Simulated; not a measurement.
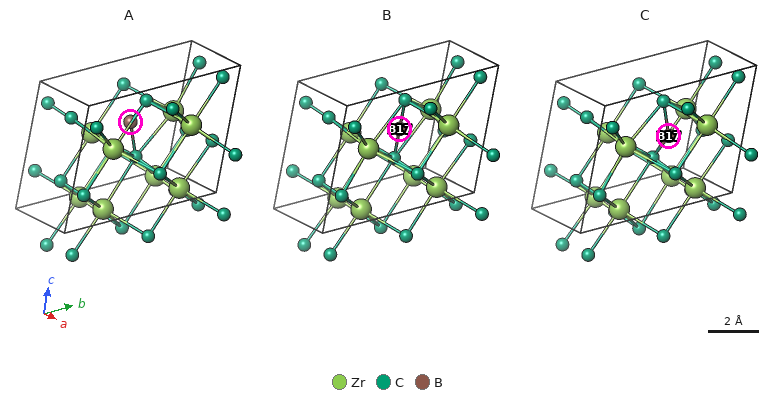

3 geometries from a converged minimum-energy path of a defect cell of composition Zr8BC8 (17 atoms in the cell), shuffled. A ball-and-stick model of the reduced simulation cell (origin moved), seen slightly off an axis. The moving atom is ringed, with any periodic copies. Lengths and directions refer to the drawn axes. Bonds to atoms that aren't drawn are left out.

The calculation used an electronic-structure code, DFT PBE, scalar-relativistic, plane waves, PAW. Set-up: plane-wave cutoff 420 eV; k-point mesh 4 × 4 × 4; Gaussian smearing 0.1 eV; 3 movable images; climbing image.

### Which frame is the top of the path?

B. In order along the path, whose images run from 0 to 4: C (image 1, +0.15 eV), B (image 2, +0.38 eV), A (image 3, +0.15 eV). The B atom travels furthest, 1.95 Å from end to end, along [−1 −1 1], on a path that bends up to 0.25 Å away from the straight line. At the highest image its nearest neighbour (C) is 1.51 Å away, against 1.73 Å at the start, and the surrounding atoms stand up to 0.26 Å off the mean of their end positions. Breaking: B–C (1.73 → 3.68 Å). Forming: B–C (3.68 → 1.73 Å).

Limits of the set-up: the periodic images lie only 6.7 Å apart, so the values are limited by the cell's size.

The PBE path search behind this (17 atoms in its input) took 6.7 min of wall time on 4 threads of Arm Neoverse V2, with a peak memory of 2.2 GiB. Launch command: `dft run input.yaml --threads 4 --pin off --max-ram 8192MiB --backend cpu --events-out ev --progress --plain --runs-dir out`. The host was shared, so the time is rough. The program was a development build.
